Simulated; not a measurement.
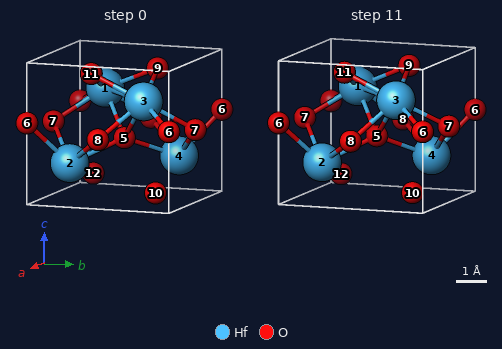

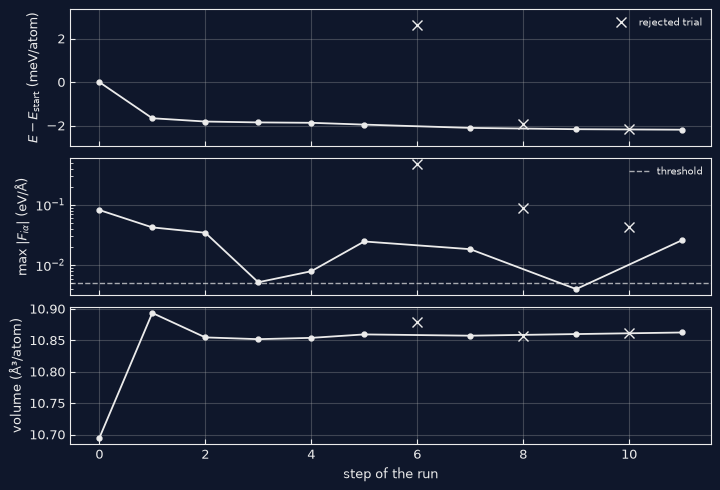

First and last geometry of a relaxation of a crystal of HfO2 (set up in P2_12_12), with the history of the run. The picture is a ball-and-stick view of the cell of the calculation, seen slightly off an axis.

Computed with DFT r2SCAN, scalar-relativistic, plane waves, PAW.

The input:
```yaml
crystal:
  lattice:
    - [5.0803194, 0.0, 0.0]
    - [0.0, 5.16486745, 0.0]
    - [0.0, 0.0, 4.89088365]
  atoms:
    - { symbol: Hf, position: [0.27740918, 0.28179958, 0.72793206] }
    - { symbol: Hf, position: [0.77740918, 0.21820042, 0.27206794] }
    - { symbol: Hf, position: [0.72259082, 0.71820042, 0.72793206] }
    - { symbol: Hf, position: [0.22259082, 0.78179958, 0.27206794] }
    - { symbol: O, position: [0.5, 0.5, 0.42437501] }
    - { symbol: O, position: [0.0, 0.0, 0.57562499] }
    - { symbol: O, position: [0.5, 0.0, 0.51094555] }
    - { symbol: O, position: [0.0, 0.5, 0.48905445] }
    - { symbol: O, position: [0.31318468, 0.66364878, 0.89546538] }
    - { symbol: O, position: [0.81318468, 0.83635122, 0.10453462] }
    - { symbol: O, position: [0.68681532, 0.33635122, 0.89546538] }
    - { symbol: O, position: [0.18681532, 0.16364878, 0.10453462] }
basis:
  ecutwfc: 500
kpoints:
  mp_grid: { grid: [6, 6, 6] }
hamiltonian:
  xc: r2scan
scf:
  occupations: { method: gaussian, width: 0.02 }
output:
  forces: true
  stress: true
  eigenvalues: true
  write_density: true
  write_potential: true
  elf: true
  volumetric_format: npy
relax:
  adjacent_minimum: "off"
  f_tol: 0.005
  max_steps: 80
  cell: { stress_tol: 0.05 }
```

Command:
```bash
dft run input.yaml --threads 2 --pin off --max-ram 5120MiB --backend cpu --events-out ev --progress --plain --runs-dir out
```

Read the history and describe the run.

Answer. The run was cut off at its time limit before the relaxation converged, so the last structure is only a point on the way. The largest moves relative to the cell, 0.15 Å, are those of O9, O10, O11 and O12. O10 goes along [−3 2 0]. By element the largest moves are O 0.15 Å, Hf 0.05 Å. The drawn cell changes as follows: a 5.080 → 5.022 Å (−1.2 %), b 5.165 → 5.243 Å (+1.5 %), c 4.891 → 4.951 Å (+1.2 %); the volume changes by +1.6 %. Among the contacts that change: Hf1–O11 2.253 → 2.411 Å, Hf1–Hf3 3.193 → 3.263 Å, Hf1–O9 2.143 → 2.093 Å, Hf1–Hf4 3.423 → 3.466 Å. Bond angles that change, for instance: Hf3–O10–Hf4 120.7° → 113.5°, Hf2–O7–Hf4 114.2° → 108.3°, Hf2–O10–Hf3 128.0° → 133.5°. The space group stays P2_12_12 (No. 18). After 8 accepted moves (11 points after the start) the energy has fallen by 2.2 meV per atom. The largest force component goes from 0.082 to 0.026 eV/Å. The pressure goes from 3.99 to 0.00 GPa. The line search rejected the trial steps at points 6, 8, 10 of the run, counted from 0. The run took 9.2 min on 2 threads of Intel(R) Xeon(R) 6975P-C (Granite Rapids) (shared host), peak memory 1.3 GiB.

```csv
step,"E − E(0), meV/atom","largest force component, eV/Å","pressure, GPa","volume, Å³/atom",note
0,0.00,0.0822,3.99,10.694,
1,-1.66,0.0424,-0.86,10.893,
2,-1.81,0.0345,-0.13,10.855,
3,-1.85,0.0052,0.01,10.852,
4,-1.87,0.0079,-0.01,10.854,
5,-1.95,0.0247,0.01,10.859,
6,2.60,0.4770,0.66,10.880,rejected
7,-2.11,0.0184,0.02,10.857,
8,-1.94,0.0896,0.08,10.856,rejected
9,-2.17,0.0040,0.00,10.860,
10,-2.15,0.0431,0.09,10.862,rejected
11,-2.19,0.0260,0.00,10.862,
```
